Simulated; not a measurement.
# Geometry relaxation, with input and output: C$_{9}$H (part 1 of 3)

- system: C$_{9}$H (slab, 10 atoms in the cell)
- method: DFT PBE+D3(BJ), scalar-relativistic, plane waves, PAW, no spin polarisation

The structure derives from a Materials Project entry. The input holds or restrains some coordinates. It belongs to a series of runs on one base structure; here: CH put at a hollow C-C site.

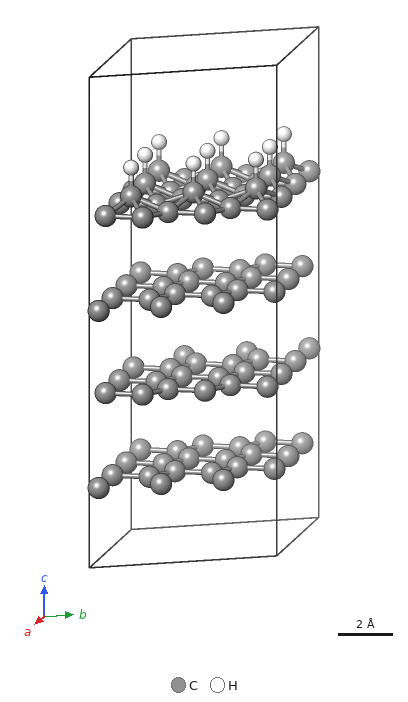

Fig. 1: The structure as given in the input (ball-and-stick view of the 3 × 3 repeat of the cell, with the vacuum cut short, seen slightly off an axis). An atom can appear more than once, as a periodic image. Near neighbours in the periodic cell (some may lie outside the picture): C has 3 C at 1.42 Å; C has 6 C at 1.42 to 1.52 Å; C has 6 C at 1.52 Å and 1 H at 1.10 Å; H has 1 C at 1.10 Å.

### Input file
```yaml
crystal:
  lattice:
    - [2.4655379958, 0.0, 0.0]
    - [-1.2327689979, 2.1341461202, 0.0]
    - [0.0, 0.0, 30.2985170553]
  atoms:
    - { symbol: C, position: [0.0833101793, 0.1666203587, 0.2805417831] }
    - { symbol: C, position: [0.4166898206, 0.8333796413, 0.2805417831] }
    - { symbol: C, position: [0.5833101794, 0.1666203587, 0.3927430896] }
    - { symbol: C, position: [0.9166898206, 0.8333796413, 0.3927430896] }
    - { symbol: C, position: [0.0833101793, 0.1666203587, 0.5049416718] }
    - { symbol: C, position: [0.4166898206, 0.8333796413, 0.5049416718] }
    - { symbol: C, position: [0.5833101794, 0.1666203587, 0.6171429784] }
    - { symbol: C, position: [0.9166898206, 0.8333796413, 0.6171429784] }
    - { symbol: C, position: [0.25, 0.5, 0.6349656328] }
    - { symbol: H, position: [0.25, 0.5, 0.6712710401] }
basis:
  ecutwfc: 420
kpoints:
  mp_grid: { grid: [12, 12, 1] }
hamiltonian:
  xc: pbe
  dispersion: d3bj
scf:
  occupations: { method: gaussian, width: 0.1 }
output:
  forces: true
  eigenvalues: true
  write_density: true
  write_potential: true
  elf: true
  volumetric_format: npy
relax:
  adjacent_minimum: "off"
  f_tol: 0.03
  max_steps: 70
  constraints: [{ sites: [0, 1, 2, 3] }]
efield:
  axis: 3
  dipole_correction: true
  ramp_width: 0.04
```

Launched with:
```bash
dft run input.yaml --threads 2 --pin off --max-ram 5120MiB --backend cpu --events-out ev --progress --plain --runs-dir out
```

### The program's output
```
Engine: dft, x86_64-unknown-linux-gnu
Pseudopotentials: kind: paw
Pseudopotential: C, paw, valence charge 4, recommended cutoff 420 eV (normal), C.paw
Pseudopotential: H, paw, valence charge 1, recommended cutoff 420 eV (normal), H.paw
Functional definition: PBE
  parameter kappa = 0.804
  parameter beta = 0.06672455060314922
  exchange = pbe_x(kappa = kappa, mu = beta*pi^2/3)
  correlation = pbe_c(beta = beta)
Crystal: 10 atoms, lattice volume = 159.425 Å³
Basis set: ecut = 420 eV, 2999 PW (Γ), exchange–correlation on 36×36×432 points (8 copies of the dense FFT grid, shifted against one another)
Bands: 29, of which v1, the nominal top of the filled ones, is band 19 counted from 1 (18 counted from 0)
Symmetry: 4 space group operations
Space group: Cmm2 (ITA 35), of the structure as read, at distance tolerance 5.4e-5 Å
k-points: 43 of 144
Non-local potential: C, projectors of the file, l = 0: 2, l = 1: 2, l = 2: 1
Non-local potential: H, projectors of the file, l = 0: 2, l = 1: 1
PAW form: soft (Blöchl's): semilocal exchange-correlation on the pseudo side does not see the compensation charge
PAW one-centre angular grid: C, 110 points (default); XC on 64 Gauss nodes
PAW one-centre angular grid: H, 110 points (default); XC on 64 Gauss nodes
Initial density: superposition of atomic densities (neutral atoms: chi_scale 0, normalization atom), corrected by the library's trained network
Initial wavefunctions: pseudopotential atomic-orbital guess
Functional: x = pbe(κ = 0.804, μ = 0.2195149727645171), c = pbe(β = 0.06672455060314922)
SCF iter   1: F=—  HF=-2262.365210 eV  |F-HF|=—  |Δ(HF+E_count)|=         —  Δρ=3.22e-2  dr2=3.47e1  ethr=1.77e-3  p=0.096 e·Å  D=1.09e-1 V/Å  ΔV_dip=-3.31 eV  dr2_dipole=1.36e1  V_vac-E_F(+/−)=3.06/6.37 eV  ⟨swp⟩=9.4  Hψ=8044  notcnv=0  defer=57
efield: sawtooth ramp at fractional position 0.9559 (placed from the atoms, in the widest stretch of the axis that holds none; the zero of the levels goes with the place), width 0.0400; the density the first Hamiltonian is built on has a dipole p = 0.096 e·Å; the dipole correction subtracts the counter field D = 1.09e-1 V/Å, which shifts the + side's vacuum level by -3.31 eV against the − side's; the planar-averaged density in the ramp window peaks in size at 4.2e-5 e/Å³
preconditioner: auto → LDOS  [metal: Δε(μ)=0.025 eV  Ē_g=15.088 eV  σ=0.100 eV  W_gap=0.14  n_scr=20 (ndim 8)  ℏωp=17.6 eV  f_vac=0.513  D(μ)=1.87/eV (n_scr^D=14)  β→1.0]
SCF iter   2: F=—  HF=-2262.060790 eV  |F-HF|=—  |Δ(HF+E_count)|=   3.04e-1  Δρ=2.35e-2  dr2=1.58e1  ethr=1.77e-3  p=0.163 e·Å  D=1.85e-1 V/Å  ΔV_dip=-5.59 eV  dr2_dipole=1.05e1  V_vac-E_F(+/−)=-0.40/5.19 eV  ⟨swp⟩=4.3  Hψ=3097  notcnv=0  defer=172
SCF iter   3: F=—  HF=-2261.304115 eV  |F-HF|=—  |Δ(HF+E_count)|=   7.57e-1  Δρ=6.33e-3  dr2=7.13e-1  ethr=1.77e-3  p=0.115 e·Å  D=1.31e-1 V/Å  ΔV_dip=-3.95 eV  dr2_dipole=3.26e-1  V_vac-E_F(+/−)=0.88/4.83 eV  ⟨swp⟩=3.6  Hψ=2747  notcnv=0  defer=183
SCF iter   4: F=—  HF=-2261.226730 eV  |F-HF|=—  |Δ(HF+E_count)|=   7.74e-2  Δρ=2.85e-3  dr2=6.69e-2  ethr=1.77e-3  p=0.106 e·Å  D=1.21e-1 V/Å  ΔV_dip=-3.66 eV  dr2_dipole=1.27e-2  V_vac-E_F(+/−)=0.50/4.14 eV  ⟨swp⟩=2.3  Hψ=1800  notcnv=0  defer=182
SCF iter   5: F=—  HF=-2261.216207 eV  |F-HF|=—  |Δ(HF+E_count)|=   1.05e-2  Δρ=1.12e-3  dr2=3.76e-2  ethr=1.81e-4  p=0.105 e·Å  D=1.20e-1 V/Å  ΔV_dip=-3.62 eV  dr2_dipole=5.35e-3  V_vac-E_F(+/−)=0.65/4.25 eV  ⟨swp⟩=2.4  Hψ=2205  notcnv=0  defer=178
SCF iter   6: F=—  HF=-2261.213228 eV  |F-HF|=—  |Δ(HF+E_count)|=   2.98e-3  Δρ=4.66e-4  dr2=2.74e-3  ethr=1.02e-4  p=0.098 e·Å  D=1.11e-1 V/Å  ΔV_dip=-3.35 eV  dr2_dipole=3.16e-4  V_vac-E_F(+/−)=0.91/4.26 eV  ⟨swp⟩=1.9  Hψ=1321  notcnv=0  defer=178
SCF iter   7: F=—  HF=-2261.214594 eV  |F-HF|=—  |Δ(HF+E_count)|=   1.37e-3  Δρ=4.22e-4  dr2=1.44e-3  ethr=7.42e-6  p=0.086 e·Å  D=9.81e-2 V/Å  ΔV_dip=-2.97 eV  dr2_dipole=2.87e-5  V_vac-E_F(+/−)=1.29/4.26 eV  ⟨swp⟩=2.2  Hψ=1823  notcnv=0  defer=188
SCF iter   8: F=—  HF=-2261.214325 eV  |F-HF|=—  |Δ(HF+E_count)|=   2.69e-4  Δρ=1.33e-4  dr2=1.93e-4  ethr=3.89e-6  p=0.085 e·Å  D=9.65e-2 V/Å  ΔV_dip=-2.92 eV  dr2_dipole=5.05e-5  V_vac-E_F(+/−)=1.36/4.28 eV  ⟨swp⟩=2.2  Hψ=1679  notcnv=0  defer=188
SCF iter   9: F=—  HF=-2261.214287 eV  |F-HF|=—  |Δ(HF+E_count)|=   3.86e-5  Δρ=4.90e-5  dr2=1.14e-4  ethr=5.23e-7  p=0.085 e·Å  D=9.68e-2 V/Å  ΔV_dip=-2.93 eV  dr2_dipole=5.39e-5  V_vac-E_F(+/−)=1.35/4.29 eV  ⟨swp⟩=2.1  Hψ=1607  notcnv=0  defer=188
SCF iter  10: F=—  HF=-2261.214303 eV  |F-HF|=—  |Δ(HF+E_count)|=   1.59e-5  Δρ=2.80e-5  dr2=3.93e-5  ethr=3.08e-7  p=0.087 e·Å  D=9.87e-2 V/Å  ΔV_dip=-2.99 eV  dr2_dipole=2.68e-5  V_vac-E_F(+/−)=1.29/4.28 eV  ⟨swp⟩=1.6  Hψ=1218  notcnv=0  defer=187
SCF iter  11: F=-2261.214311 eV  HF=-2261.214317 eV  |F-HF|=5.54e-6  |Δ(HF+E_count)|=   1.38e-5  Δρ=2.78e-5  dr2=5.54e-6  ethr=6.08e-8  p=0.090 e·Å  D=1.02e-1 V/Å  ΔV_dip=-3.10 eV  dr2_dipole=3.61e-6  V_vac-E_F(+/−)=1.18/4.29 eV  ⟨swp⟩=25.8  Hψ=14054  notcnv=0
SCF 1 converged in 11 iterations: F = -2261.214311 eV  dr2 = 5.54e-6
  Residual-converged pass: ⟨swp⟩=1.0  Hψ=1419  notcnv=0  max |occ|·‖R‖ = 7.1e-9 eV (tolerance 1.0e-8 eV)  dr2=5.54e-6  dr2_onsite=1.54e-8  max |Δocc| = 4.8e-10
  greatest PAW one-centre occupation: 0.695 electrons in one spin orbital (limit 2), on the C atom at site 8 (counted from 0), in its partial waves of l = 0
relax step   1: F+E_penalty+E_count = -2261.21431098 eV  Δ(F+E_penalty+E_count) = +0.000e0 eV  max|allowed force component| = 1.104e1 eV/Å  Δτ_max = 0.0000 Å  (11 SCF iters, dr2 threshold 2.25e-5 eV, accepted)
Initial density: handed on by an earlier stage of this run
Initial wavefunctions: those handed on with the density
iter 1 solved again at ethr=1.94e-3 eV; its pass at ethr=3.10e-3 eV (dr2=7.19e-1 eV) is discarded
SCF iter   1: F=—  HF=-2262.496599 eV  |F-HF|=—  |Δ(HF+E_count)|=         —  Δρ=2.02e-2  dr2=7.29e-1  ethr=1.94e-3  p=0.090 e·Å  D=1.02e-1 V/Å  ΔV_dip=-3.10 eV  dr2_dipole=1.49e-2  V_vac-E_F(+/−)=1.14/4.24 eV  ⟨swp⟩=1.0  Hψ=6114  notcnv=0  defer=103
efield: sawtooth ramp at fractional position 0.9559 (handed on by an earlier solve), width 0.0400; the density the first Hamiltonian is built on has a dipole p = 0.090 e·Å; the dipole correction subtracts the counter field D = 1.02e-1 V/Å, which shifts the + side's vacuum level by -3.10 eV against the − side's; the planar-averaged density in the ramp window peaks in size at 3.2e-6 e/Å³
preconditioner: auto → LDOS  [insulator: Δε(μ)=0.159 eV  Ē_g=15.197 eV  σ=0.100 eV  W_gap=0.72  n_scr=20 (ndim 8)  ℏωp=17.8 eV  f_vac=0.518  D(μ)=0.46/eV (n_scr^D=6)  ε∞_Penn≈2.4  β→1.0]
SCF iter   2: F=—  HF=-2262.677316 eV  |F-HF|=—  |Δ(HF+E_count)|=   1.81e-1  Δρ=1.59e-2  dr2=2.16e0  ethr=1.94e-3  p=0.107 e·Å  D=1.21e-1 V/Å  ΔV_dip=-3.67 eV  dr2_dipole=3.08e-1  V_vac-E_F(+/−)=0.79/4.46 eV  ⟨swp⟩=3.2  Hψ=2515  notcnv=0  defer=103  recentre
SCF iter   3: F=—  HF=-2262.310883 eV  |F-HF|=—  |Δ(HF+E_count)|=   3.66e-1  Δρ=4.78e-3  dr2=5.07e-2  ethr=1.94e-3  p=0.074 e·Å  D=8.45e-2 V/Å  ΔV_dip=-2.56 eV  dr2_dipole=2.21e-2  V_vac-E_F(+/−)=1.58/4.14 eV  ⟨swp⟩=3.0  Hψ=2538  notcnv=0  defer=172
SCF iter   4: F=—  HF=-2262.304637 eV  |F-HF|=—  |Δ(HF+E_count)|=   6.25e-3  Δρ=9.48e-4  dr2=8.97e-3  ethr=1.37e-4  p=0.082 e·Å  D=9.30e-2 V/Å  ΔV_dip=-2.82 eV  dr2_dipole=1.39e-3  V_vac-E_F(+/−)=1.55/4.36 eV  ⟨swp⟩=2.1  Hψ=1767  notcnv=0  defer=194
SCF iter   5: F=—  HF=-2262.304010 eV  |F-HF|=—  |Δ(HF+E_count)|=   6.26e-4  Δρ=3.25e-4  dr2=5.42e-4  ethr=2.42e-5  p=0.083 e·Å  D=9.45e-2 V/Å  ΔV_dip=-2.86 eV  dr2_dipole=3.75e-4  V_vac-E_F(+/−)=1.40/4.26 eV  ⟨swp⟩=1.9  Hψ=1342  notcnv=0  defer=194
SCF iter   6: F=—  HF=-2262.304018 eV  |F-HF|=—  |Δ(HF+E_count)|=   7.93e-6  Δρ=1.82e-4  dr2=3.38e-4  ethr=1.47e-6  p=0.088 e·Å  D=9.96e-2 V/Å  ΔV_dip=-3.02 eV  dr2_dipole=1.78e-5  V_vac-E_F(+/−)=1.29/4.31 eV  ⟨swp⟩=2.0  Hψ=1935  notcnv=0  defer=198
SCF iter   7: F=-2262.303908 eV  HF=-2262.303964 eV  |F-HF|=5.64e-5  |Δ(HF+E_count)|=   5.42e-5  Δρ=5.34e-5  dr2=5.06e-5  ethr=2.70e-7  p=0.088 e·Å  D=1.00e-1 V/Å  ΔV_dip=-3.03 eV  dr2_dipole=1.23e-5  V_vac-E_F(+/−)=1.25/4.29 eV  ⟨swp⟩=23.2  Hψ=13658  notcnv=0
SCF 2 converged in 7 iterations: F = -2262.303908 eV  dr2 = 5.06e-5
  greatest PAW one-centre occupation: 0.690 electrons in one spin orbital (limit 2), on the C atom at site 8 (counted from 0), in its partial waves of l = 0
relax step   2: F+E_penalty+E_count = -2262.30390779 eV  Δ(F+E_penalty+E_count) = -1.090e0 eV  max|allowed force component| = 9.738e0 eV/Å  Δτ_max = 0.1312 Å  (7 SCF iters, dr2 threshold 1.00e-4 eV, accepted)
[... from here on the SCF iterations and repeated set-up lines of each step are left out, up to the last step ...]
SCF 3 converged in 9 iterations: F = -2264.395537 eV  dr2 = 3.88e-5
relax step   3: F+E_penalty+E_count = -2264.39553719 eV  Δ(F+E_penalty+E_count) = -2.092e0 eV  max|allowed force component| = 5.997e0 eV/Å  Δτ_max = 0.1948 Å  (9 SCF iters, dr2 threshold 1.00e-4 eV, accepted)
SCF 4 converged in 8 iterations: F = -2266.039919 eV  dr2 = 4.52e-5
relax step   4: F+E_penalty+E_count = -2266.03991876 eV  Δ(F+E_penalty+E_count) = -1.644e0 eV  max|allowed force component| = 4.635e0 eV/Å  Δτ_max = 0.1940 Å  (8 SCF iters, dr2 threshold 1.00e-4 eV, accepted)
SCF 5 converged in 12 iterations: F = -2267.726652 eV  dr2 = 2.16e-5
relax step   5: F+E_penalty+E_count = -2267.72665215 eV  Δ(F+E_penalty+E_count) = -1.687e0 eV  max|allowed force component| = 2.773e0 eV/Å  Δτ_max = 0.1948 Å  (12 SCF iters, dr2 threshold 1.00e-4 eV, accepted)
SCF 6 converged in 15 iterations: F = -2269.533677 eV  dr2 = 1.41e-6
relax step   6: F+E_penalty+E_count = -2269.53367731 eV  Δ(F+E_penalty+E_count) = -1.807e0 eV  max|allowed force component| = 2.640e0 eV/Å  Δτ_max = 0.1990 Å  (15 SCF iters, dr2 threshold 1.00e-4 eV, accepted)
SCF 7 converged in 7 iterations: F = -2270.401226 eV  dr2 = 4.31e-5
relax step   7: F+E_penalty+E_count = -2270.40122578 eV  Δ(F+E_penalty+E_count) = -8.675e-1 eV  max|allowed force component| = 1.341e0 eV/Å  Δτ_max = 0.1949 Å  (7 SCF iters, dr2 threshold 1.00e-4 eV, accepted)
SCF 8 converged in 6 iterations: F = -2270.827928 eV  dr2 = 1.42e-5
relax step   8: F+E_penalty+E_count = -2270.82792780 eV  Δ(F+E_penalty+E_count) = -4.267e-1 eV  max|allowed force component| = 1.287e0 eV/Å  Δτ_max = 0.1902 Å  (6 SCF iters, dr2 threshold 1.00e-4 eV, accepted)
SCF 9 converged in 6 iterations: F = -2271.021986 eV  dr2 = 2.12e-5
relax step   9: F+E_penalty+E_count = -2271.02198598 eV  Δ(F+E_penalty+E_count) = -1.941e-1 eV  max|allowed force component| = 1.222e0 eV/Å  Δτ_max = 0.1949 Å  (6 SCF iters, dr2 threshold 1.00e-4 eV, accepted)
SCF 10 converged in 5 iterations: F = -2271.102374 eV  dr2 = 5.96e-5
relax step  10: F+E_penalty+E_count = -2271.10237355 eV  Δ(F+E_penalty+E_count) = -8.039e-2 eV  max|allowed force component| = 3.367e-1 eV/Å  Δτ_max = 0.1942 Å  (5 SCF iters, dr2 threshold 1.00e-4 eV, accepted)
SCF 11 converged in 9 iterations: F = -2271.151666 eV  dr2 = 3.88e-9
relax step  11: F+E_penalty+E_count = -2271.15166581 eV  Δ(F+E_penalty+E_count) = -4.929e-2 eV  max|allowed force component| = 1.803e-1 eV/Å  Δτ_max = 0.2000 Å  (9 SCF iters, dr2 threshold 8.61e-6 eV, accepted)
SCF 12 converged in 10 iterations: F = -2271.186237 eV  dr2 = 6.84e-10
relax step  12: F+E_penalty+E_count = -2271.18623728 eV  Δ(F+E_penalty+E_count) = -3.457e-2 eV  max|allowed force component| = 9.474e-2 eV/Å  Δτ_max = 0.2000 Å  (10 SCF iters, dr2 threshold 2.47e-6 eV, accepted)
SCF 13 converged in 10 iterations: F = -2271.209070 eV  dr2 = 8.15e-10
relax step  13: F+E_penalty+E_count = -2271.20906971 eV  Δ(F+E_penalty+E_count) = -2.283e-2 eV  max|allowed force component| = 6.325e-2 eV/Å  Δτ_max = 0.1906 Å  (10 SCF iters, dr2 threshold 2.48e-6 eV, accepted)
SCF 14 converged in 10 iterations: F = -2271.222128 eV  dr2 = 3.88e-10
relax step  14: F+E_penalty+E_count = -2271.22212834 eV  Δ(F+E_penalty+E_count) = -1.306e-2 eV  max|allowed force component| = 1.567e-1 eV/Å  Δτ_max = 0.1943 Å  (10 SCF iters, dr2 threshold 1.10e-6 eV, accepted)
SCF 15 converged in 7 iterations: F = -2271.230922 eV  dr2 = 2.90e-6
```

Cost: the PBE+D3(BJ) relaxation behind this (10 atoms in its input) needed 3.7 min of wall time on 2 threads of Intel Xeon Platinum 8259CL (Skylake/Cascade Lake), with a peak memory of 0.62 GiB. The host was shared, so the time is rough. The program was a development build.
